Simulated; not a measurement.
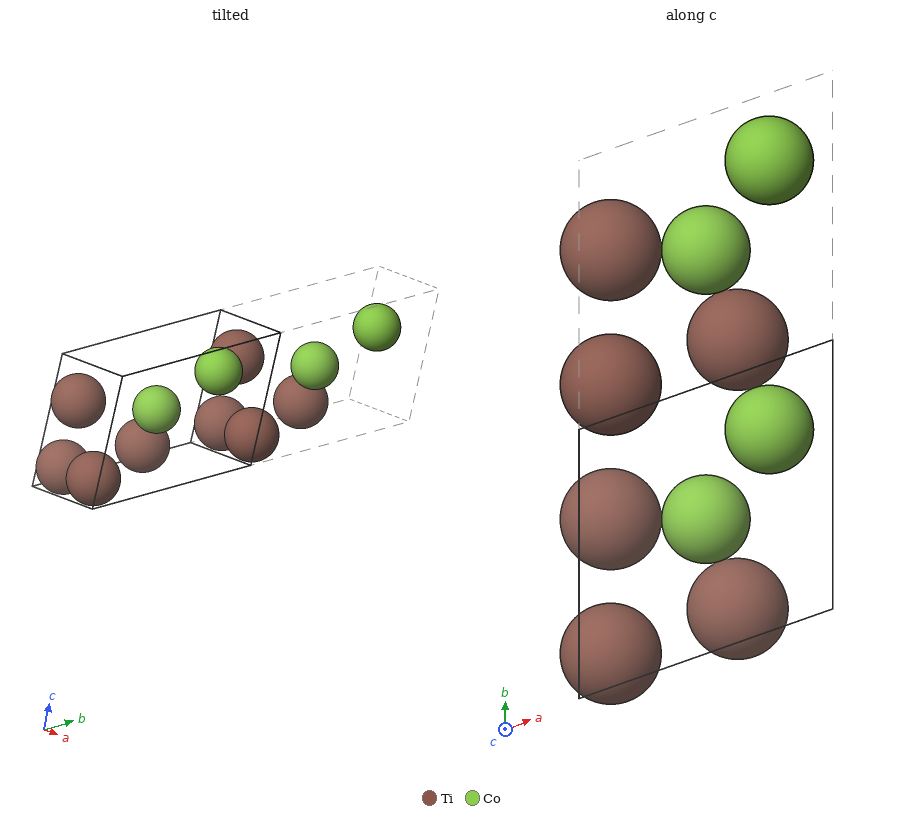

The figure gives a spheres-only picture of the atoms, viewed slightly off an axis and along the c axis. The solid box is one simulation cell, and 1×2×1 cells are shown.

The input file of the run:
```yaml
crystal:
  lattice:
    - [0.0, 3.5581876583, 3.5581876583]
    - [3.5581876583, 0.0, 3.5581876583]
    - [3.5581876583, 3.5581876583, 0.0]
  atoms:
    - { symbol: Ti, position: [0.125, 0.125, 0.125] }
    - { symbol: Ti, position: [0.625, 0.125, 0.125] }
    - { symbol: Ti, position: [0.125, 0.125, 0.625] }
    - { symbol: Ti, position: [0.125, 0.625, 0.125] }
    - { symbol: Co, position: [0.5, 0.5, 0.5], spin: 1.5 }
    - { symbol: Co, position: [0.75, 0.75, 0.75], spin: 1.5 }
basis:
  ecutwfc: 500
  ecutrho_ratio: 4
kpoints:
  mp_grid: { grid: [8, 8, 8] }
hamiltonian:
  xc: r2scan
scf:
  occupations: { method: gaussian, width: 0.05 }
output:
  forces: true
  stress: true
  eigenvalues: true
  populations: true
magnetization:
  spin_polarized: true
```
Run as:
```sh
dft run input.yaml --threads 4 --pin off --max-ram 7168MiB --backend cpu --events-out ev --progress --plain --runs-dir out
```

Method used: unnamed code, DFT r2SCAN, scalar-relativistic, plane waves, PAW. It ran with an energy cutoff of 500 eV, an 8×8×8 grid in reciprocal space, Gaussian smearing of 0.05 eV, collinear spins.

**What does the calculation say: metal or gapped?**

No gap: in this calculation bands cross the Fermi level.

**Would the cell expand or shrink if it could?**

The computed pressure is 0.6 GPa (compressed: it would expand).

**Does the calculation give a magnetic state?**

Yes: the net moment is 4.8 μB and the absolute magnetisation 6.1 μB for the cell drawn.

The structure was taken from a structure as deposited in the Crystallography Open Database. Earlier steps of the study, as a rule a relaxation of our own, may have changed the cell and positions, so they can lie some per cent off the listed ones. It went into a calculation with the program.

Cost: the r2SCAN single point behind this (6 atoms in its input) took 36 s on 4 threads of Arm Neoverse V1, with a peak memory of 0.91 GiB. The host was shared, and the program was a development build.
